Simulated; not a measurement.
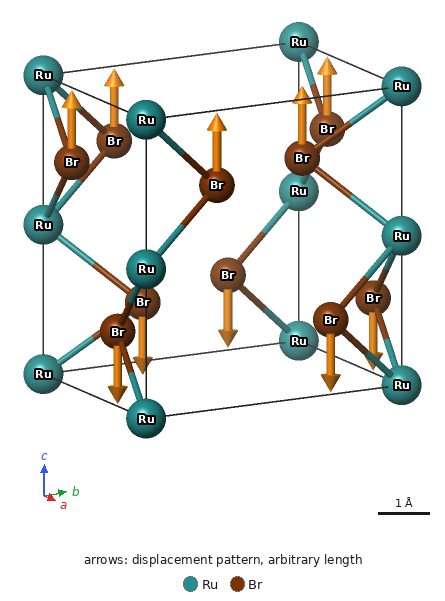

Lattice vibrations of a crystal of RuBr3, space group P6₃/mcm (No. 193), at the zone centre. The optical levels lie at 8i, 80, 82 (×2), 90, 107 (×2), 107 (×2), 142 (×2), 169, 177 (×2), 207, 209 (×2), 216, 232, 234 (×2) cm⁻¹. One mode is drawn. The orange arrows are the displacements of the atoms (eigenvector over the root of the mass), of arbitrary overall length and sign. The picture is a ball-and-stick view of the cell of the calculation, seen slightly off an axis.

Theory: DFT PBE, scalar-relativistic, plane waves, PAW. (plane-wave cutoff 420 eV; k-point mesh 6 × 6 × 6; occupations fermi dirac; smearing width 0.15 eV; no spin polarisation)

The frequencies depend somewhat on the k-mesh and the smearing.

Which of these frequencies is the drawn mode's?

The level at 169 cm⁻¹. This is the B₂g mode, optical level 8 of 14, counted from below, silent by symmetry (neither infrared- nor Raman-active). The Ru atoms stay at rest; all motion is along c; atoms of one kind move against one another, with no net shift of their sublattice.

Time and hardware: the PBE phonon run behind this took 17 min (wall time) on one thread of Intel Xeon Platinum 8488C (Sapphire Rapids), with a peak memory of 1.8 GiB. Command: `dft run input.yaml --threads 1 --pin off --max-ram 2560MiB --backend cpu --events-out ev --progress --plain --runs-dir out`. The host was shared with other jobs. The program was a development build.
